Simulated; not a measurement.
## Geometry relaxation, with input and output: Ge (part 1 of 2)

System: Ge (slab, 6 atoms in the cell).
Method: DFT PBE, scalar-relativistic, plane waves, PAW, no spin polarisation.

The structure derives from an entry of the Crystallography Open Database. Figures and captions count atoms from 1; the log counts them from 0 in places.

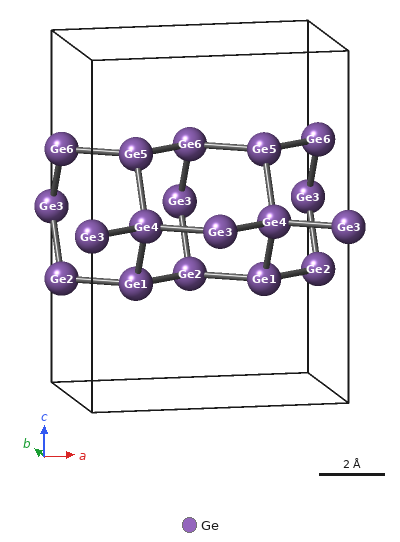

*The structure as given in the input (ball-and-stick view of the 2 × 1 repeat of the cell, with the vacuum cut short, seen slightly off an axis; atoms are numbered from 1 in the order of the input).*

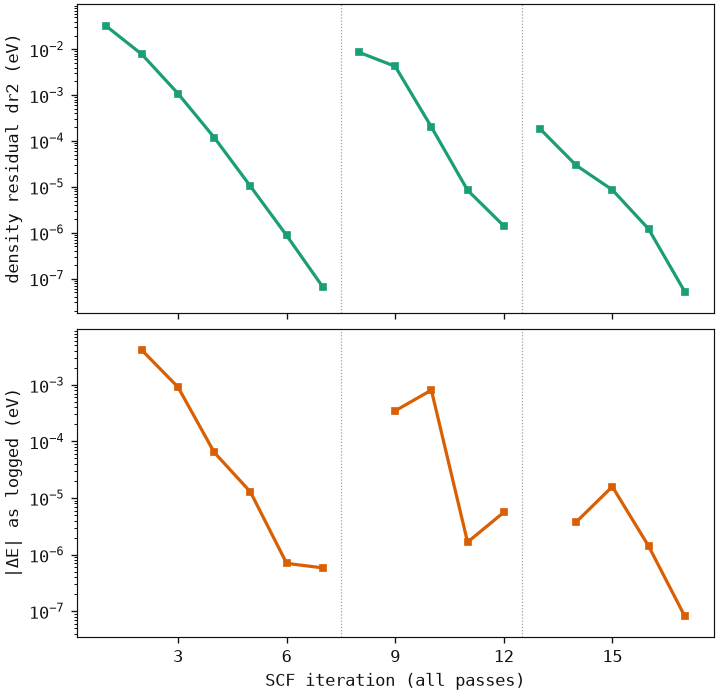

*Convergence of the self-consistent field: density residual dr2 and size of the energy change against the SCF iteration. The dotted lines part the SCF passes of the relaxation: geometry steps, rejected trials and re-solves on a re-selected basis.*

The passes take 7, 5 and 5 iterations.

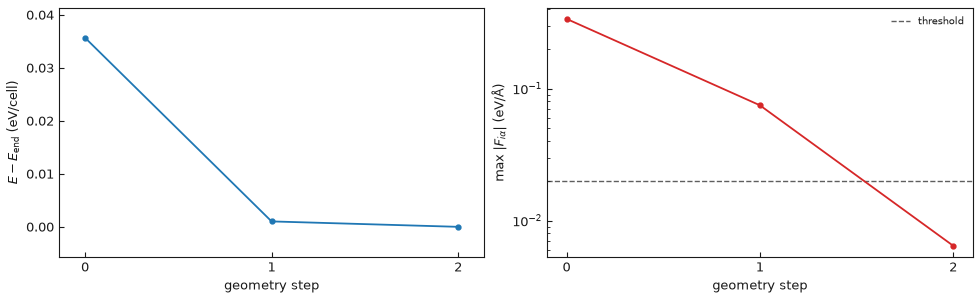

*Progress of the relaxation, step by step (the first geometry is step 0 here and step 1 in the log).*

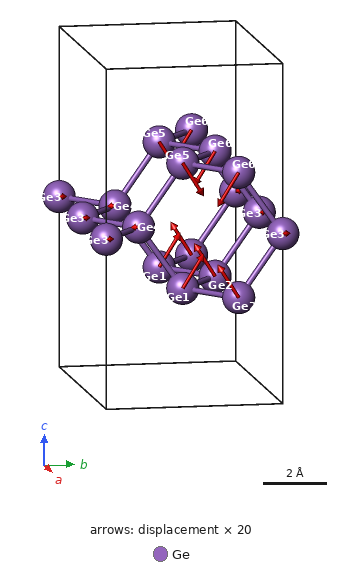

*The starting structure with the displacements as red arrows, magnified 20 times (ball-and-stick view of the 2 × 1 repeat of the cell, with the vacuum cut short, seen slightly off an axis).*

The largest moves, 0.065 Å, are those of Ge1, Ge2, Ge5 and Ge6. The cell doesn't change. Among the contacts that change: Ge1–Ge2 2.495 → 2.455 Å, Ge1–Ge4 2.495 → 2.478 Å. Among the angles that change: Ge1–Ge4–Ge5 109.5° → 106.2°, Ge6–Ge5–Ge6 109.5° → 112.1°. The energy falls by 35.7 meV per cell of the calculation in 2 geometry steps. Largest force component: 0.34 eV/Å at the start, 0.0064 eV/Å at the end. (Atoms are counted from 1 in the order of the input.)

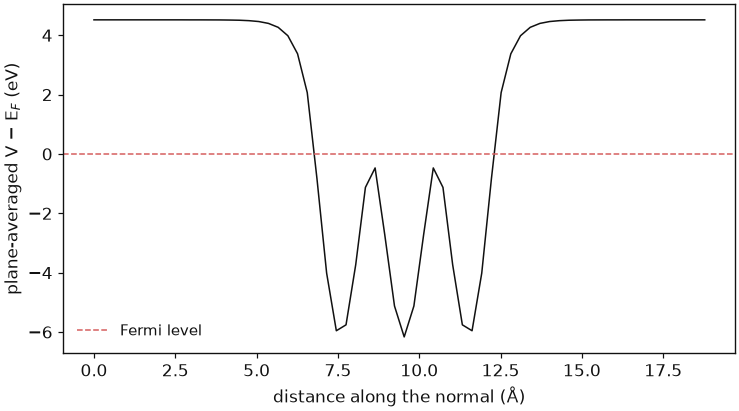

*Plane average of the electrostatic potential energy of an electron across the cell, from the Fermi level.*

The vacuum level lies 4.52 eV above the Fermi level.

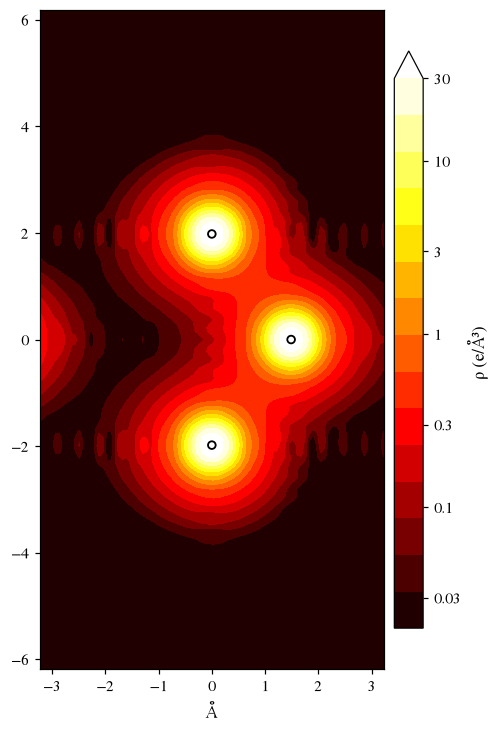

*Valence electron density on the (100) plane of the calculation cell, a cut from vacuum to vacuum. Circles mark the nuclei in the plane (Ge).*

The section cuts through Ge sites. Ge–Ge (2.48 Å): ρ is about 0.45 e/Å³ halfway. The density dies away to nearly zero in the vacuum. The plotted fields are those of the smooth pseudo-waves, so they aren't physical inside the PAW spheres.

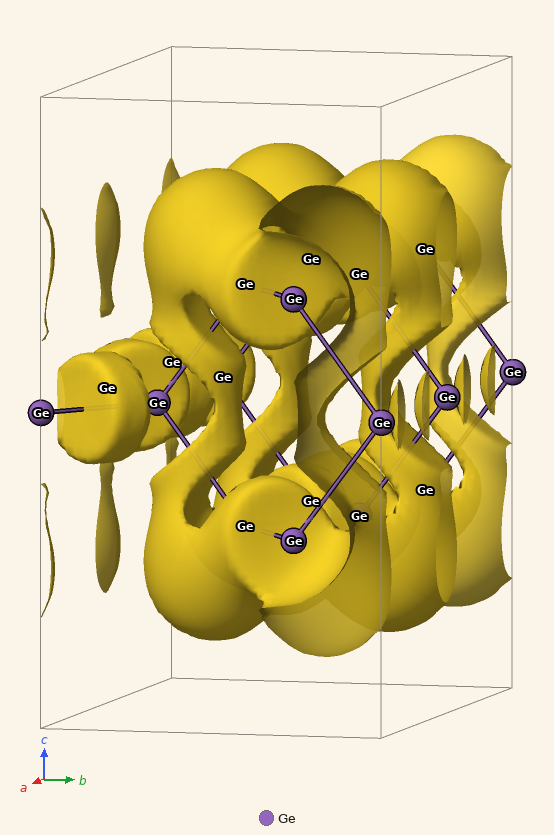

*Isosurface of the ELF at 0.5 (yellow), seen slightly off an axis. Only the valence region is drawn (cores and ρ < 0.01 e/Å³ removed). Sticks mark near contacts.*

Counts are for one cell; the picture repeats the cell along the surface. Along the contacts the grid gives the following. Ge–Ge (2.46 Å): the ELF peaks at about 0.70 between the atoms, which marks a covalent bond.

The input that produced these results follows, with the program's output.

Input
```yaml
crystal:
  lattice:
    - [4.0736936901, 0.0, 0.0]
    - [0.0, 5.7610728656, 0.0]
    - [0.0, 0.0, 19.0736936901]
  atoms:
    - { symbol: Ge, position: [0.5, 0.5, 0.3932117251] }
    - { symbol: Ge, position: [0.0, 0.75, 0.3932117251] }
    - { symbol: Ge, position: [0.0, 0.0, 0.5] }
    - { symbol: Ge, position: [0.5, 0.25, 0.5] }
    - { symbol: Ge, position: [0.5, 0.5, 0.6067882749] }
    - { symbol: Ge, position: [0.0, 0.75, 0.6067882749] }
basis:
  ecutwfc: 420
kpoints:
  mp_grid: { grid: [9, 6, 1] }
hamiltonian:
  xc: pbe
scf:
  occupations: { method: gaussian, width: 0.1 }
output:
  forces: true
  eigenvalues: true
  write_density: true
  write_potential: true
  elf: true
  volumetric_format: npy
relax:
  adjacent_minimum: "off"
  f_tol: 0.02
  max_steps: 60
efield:
  axis: 3
  dipole_correction: true
```

Command:
```bash
dft run input.yaml --threads 1 --pin off --max-ram 2560MiB --backend cpu --events-out ev --progress --plain --runs-dir out
```

Log
```
Engine: dft, x86_64-unknown-linux-gnu
Pseudopotentials: kind: paw
Pseudopotential: Ge, paw, valence charge 14, recommended cutoff 420 eV (normal), Ge.paw
Functional definition: PBE
  parameter kappa = 0.804
  parameter beta = 0.06672455060314922
  exchange = pbe_x(kappa = kappa, mu = beta*pi^2/3)
  correlation = pbe_c(beta = beta)
Crystal: 6 atoms, lattice volume = 447.638 Å³
Basis set: ecut = 420 eV, 8753 PW (Γ), exchange–correlation on 60×80×256 points (8 copies of the dense FFT grid, shifted against one another)
Bands: 51, of which v1, the nominal top of the filled ones, is band 42 counted from 1 (41 counted from 0)
Symmetry: 4 space group operations
k-points: 20 of 54
Non-local potential: Ge, projectors of the file, l = 0: 2, l = 1: 2, l = 2: 3, l = 3: 1
PAW form: soft (Blöchl's): semilocal exchange-correlation on the pseudo side does not see the compensation charge
PAW one-centre angular grid: Ge, 590 points (default); XC on 64 Gauss nodes
Initial density: superposition of atomic densities (neutral atoms: chi_scale 0, normalization atom), corrected by the library's trained network
Initial wavefunctions: pseudopotential atomic-orbital guess
Functional: x = pbe(κ = 0.804, μ = 0.2195149727645171), c = pbe(β = 0.06672455060314922)
SCF iter   1: F=—  HF=-25766.845296 eV  |F-HF|=—  |Δ(HF+E_count)|=         —  Δρ=1.81e-3  dr2=3.28e-2  ethr=1.77e-3  p=0.000 e·Å  D=1.11e-13 V/Å  ΔV_dip=-0.00 eV  dr2_dipole=3.18e-7  V_vac-E_F(+/−)=4.56/4.56 eV  ⟨swp⟩=7.0  Hψ=3881  notcnv=0  defer=2
efield: sawtooth ramp at fractional position 0.9500 (placed from the atoms, in the widest stretch of the axis that holds none; the zero of the levels goes with the place), width 0.1000; the density the first Hamiltonian is built on has a dipole p = 0.000 e·Å; the dipole correction subtracts the counter field D = 1.11e-13 V/Å, which shifts the + side's vacuum level by -0.00 eV against the − side's; the planar-averaged density in the ramp window peaks in size at 6.1e-5 e/Å³
preconditioner: auto → LDOS  [metal: Δε(μ)=0.071 eV  Ē_g=21.768 eV  σ=0.100 eV  W_gap=0.38  n_scr=72 (ndim 8)  ℏωp=16.1 eV  f_vac=0.617  D(μ)=4.45/eV (n_scr^D=18)  β→1.0]
SCF iter   2: F=—  HF=-25766.841189 eV  |F-HF|=—  |Δ(HF+E_count)|=   4.11e-3  Δρ=9.53e-4  dr2=7.78e-3  ethr=3.91e-5  p=-0.000 e·Å  D=-1.35e-5 V/Å  ΔV_dip=0.00 eV  dr2_dipole=3.88e-7  V_vac-E_F(+/−)=4.52/4.52 eV  ⟨swp⟩=2.5  Hψ=2032  notcnv=0  defer=57
SCF iter   3: F=—  HF=-25766.840278 eV  |F-HF|=—  |Δ(HF+E_count)|=   9.11e-4  Δρ=3.10e-4  dr2=1.08e-3  ethr=9.27e-6  p=-0.000 e·Å  D=-4.79e-6 V/Å  ΔV_dip=0.00 eV  dr2_dipole=4.78e-9  V_vac-E_F(+/−)=4.53/4.53 eV  ⟨swp⟩=2.0  Hψ=1829  notcnv=0  defer=57
SCF iter   4: F=—  HF=-25766.840214 eV  |F-HF|=—  |Δ(HF+E_count)|=   6.40e-5  Δρ=1.14e-4  dr2=1.19e-4  ethr=1.29e-6  p=-0.000 e·Å  D=-1.58e-6 V/Å  ΔV_dip=0.00 eV  dr2_dipole=5.77e-10  V_vac-E_F(+/−)=4.51/4.51 eV  ⟨swp⟩=2.0  Hψ=1805  notcnv=0  defer=57
SCF iter   5: F=—  HF=-25766.840227 eV  |F-HF|=—  |Δ(HF+E_count)|=   1.28e-5  Δρ=4.30e-5  dr2=1.03e-5  ethr=1.42e-7  p=-0.000 e·Å  D=-4.28e-7 V/Å  ΔV_dip=0.00 eV  dr2_dipole=2.42e-10  V_vac-E_F(+/−)=4.51/4.51 eV  ⟨swp⟩=2.0  Hψ=1811  notcnv=0  defer=55
iter 6 did not close the SCF: its close was put off until two iterations running show no level that it waits for move by more than its bar (scf_convergence_deferred on its scf_iter line)
SCF iter   6: F=-25766.840228 eV  HF=-25766.840228 eV  |F-HF|=4.46e-7  |Δ(HF+E_count)|=   6.99e-7  Δρ=9.54e-6  dr2=8.69e-7  ethr=1.19e-8  p=-0.000 e·Å  D=-6.80e-8 V/Å  ΔV_dip=0.00 eV  dr2_dipole=7.03e-11  V_vac-E_F(+/−)=4.51/4.51 eV  ⟨swp⟩=17.3  Hψ=9608  notcnv=0
SCF iter   7: F=-25766.840228 eV  HF=-25766.840228 eV  |F-HF|=1.82e-7  |Δ(HF+E_count)|=   5.81e-7  Δρ=3.43e-6  dr2=6.53e-8  ethr=1.03e-9  p=-0.000 e·Å  D=-9.85e-9 V/Å  ΔV_dip=0.00 eV  dr2_dipole=2.06e-11  V_vac-E_F(+/−)=4.51/4.51 eV  ⟨swp⟩=9.6  Hψ=7132  notcnv=0
SCF 1 converged in 7 iterations: F = -25766.840228 eV  dr2 = 6.53e-8
  greatest PAW one-centre occupation: 0.998 electrons in one spin orbital (limit 2), on the Ge atom at site 5 (counted from 0), in its partial waves of l = 2
relax step   1: F+E_penalty+E_count = -25766.84022836 eV  Δ(F+E_penalty+E_count) = +0.000e0 eV  max|allowed force component| = 3.378e-1 eV/Å  Δτ_max = 0.0000 Å  (7 SCF iters, dr2 threshold 1.00e-5 eV, accepted)
Initial density: handed on by an earlier stage of this run
Initial wavefunctions: those handed on with the density
iter 1 solved again at ethr=9.85e-6 eV; its pass at ethr=3.10e-3 eV (dr2=8.28e-3 eV) is discarded
```

Run time: the PBE relaxation behind this (6 atoms in its input) took 84 s of wall time on one thread of Intel Xeon Platinum 8375C (Ice Lake), with a peak memory of 0.76 GiB. The host was shared, and the program was a development build.
